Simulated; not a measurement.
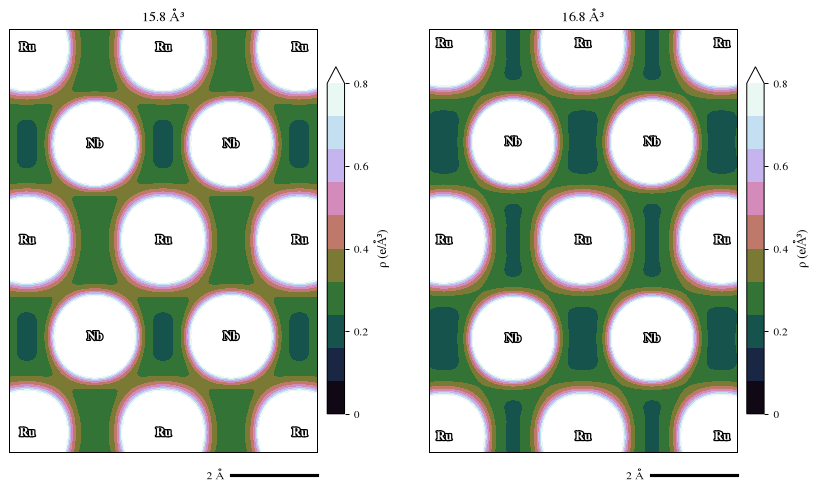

NbRu. The valence electron density of cells scaled evenly to different volumes (given per atom above each panel), on the (11̄0) plane of each (indices in the axes of the cell below), at one length scale and on one colour scale.

Theory: Kohn-Sham DFT of a periodic cell, r2SCAN, built-in PAW.

Core electrons are frozen (PAW), and the valence fields are smoothed inside the atomic spheres.

The largest cell:

```xyz
2
Lattice="3.2259 0.0000 0.0000 0.0000 3.2259 0.0000 0.0000 0.0000 3.2259" Properties=species:S:1:pos:R:3 pbc="T T T"
Ru    1.6129    1.6129    1.6129
Nb    0.0000    0.0000    0.0000
```

| volume (Å³/atom) | Nb–Ru contact in the plane (Å) | ρ at its midpoint (e/Å³) | pressure (GPa) | 
| --- | --- | --- | --- |
| 15.82 | 2.739 | 0.346 | −0.5 | 
| 16.46 | 2.776 | ? | ? | 
| 16.79 | 2.794 | 0.318 | −13.3 | 

### Estimate the missing row, and compare with the calculation.

Over the known rows ln ρ falls by 1.53 per Å of Nb–Ru distance (the line through the two), which gives 0.327 e/Å³ at 2.776 Å; the calculation gives 0.327 e/Å³. For the pressure, a straight line in volume between the neighbouring rows gives −8.9 GPa; the calculation gives −9.5, lower because pressure rises ever faster on compression.

Time and hardware: 3 timed runs behind this (r2SCAN single point; inputs of 2 atoms) took 3.5 to 3.6 s of wall time each, on 2 threads of Arm Neoverse N1. Launch command: `dft run input.yaml --threads 2 --pin off --max-ram 5632MiB --backend cpu --events-out ev --progress --plain --runs-dir out`. The hosts were shared with other jobs. The program was a development build.
